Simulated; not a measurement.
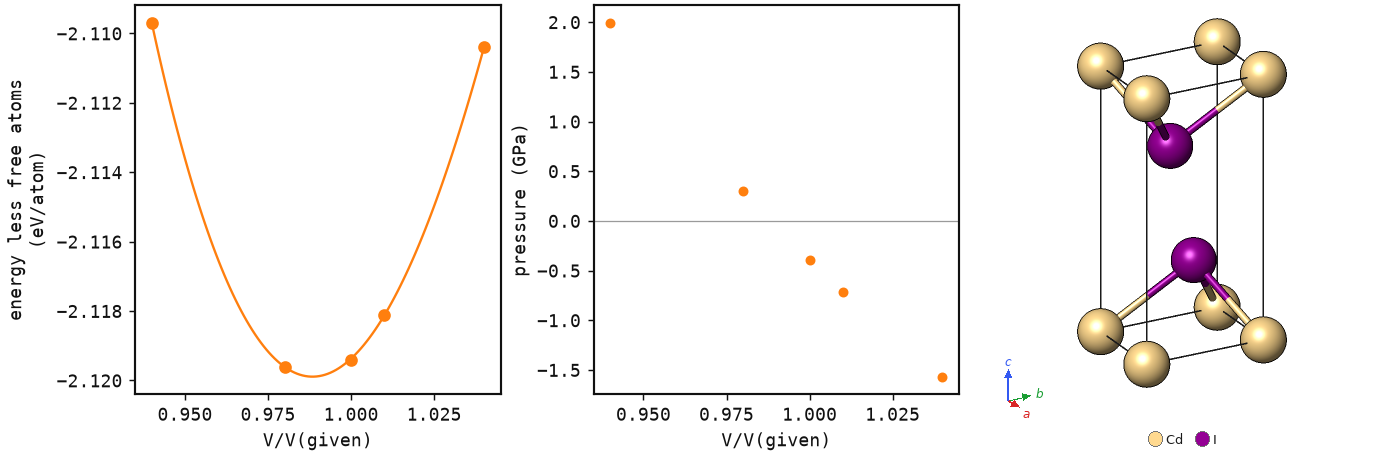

Plotted: energy less free atoms and pressure against V/V(given) for CdI₂, space group P-3m1 (No. 164). The conventional cell is drawn beside the plot.

Cell as given: a = 4.244 Å, b = 4.244 Å, c = 6.859 Å, α = 90.00°, β = 90.00°, γ = 120.00°; 3 atoms.

Computed with an electronic-structure code: periodic Kohn-Sham DFT of a crystal at fixed atoms, scaled to the stated factor times the given cell; pressure positive in compression, energy less spherical unpolarised free atoms. Level: PBEsol.

method all-electron LAPW; relativity scalar; k mesh 8×8×5; occupations Fermi–Dirac; smearing width 0.03 eV; basis error target 0.5 (meV/atom); nucleus Gaussian.

V(given) is 35.66 Å³/atom.

> How stiff is the solid, and where is its volume at rest?

A third-order Birch–Murnaghan fit gives V0 = 35.25 Å³/atom, B0 = 35 GPa and B′ = 5.0.

> How does the pressure vary with V/V(given)?

It falls from 1.992 GPa at V/V(given) 0.94 to −1.567 GPa at 1.04, and changes sign near 0.99.

Note: no spin-orbit coupling on heavy atoms; the atomic fractions, and in a volume scan the shape, are frozen while scaling, which makes layered, chain and framework solids too stiff.

The computed values:

```tsv
V/V(given)	energy less free atoms (eV/atom)	pressure (GPa)
0.94	-2.1097	1.992
0.98	-2.1196	0.305
1.00	-2.1194	-0.396
1.01	-2.1181	-0.716
1.04	-2.1104	-1.567
```

Cost: 5 timed runs behind this (inputs of 3 atoms) took 44 to 68 s of wall time each (median 44 s), on one thread of Arm Neoverse V2. Launch command: `dft run input.yaml --threads 1 --pin off --max-ram 4096MiB --backend cpu --events-out ev --progress --plain --runs-dir out`. The hosts were shared, so the times are rough. The program was a development build.
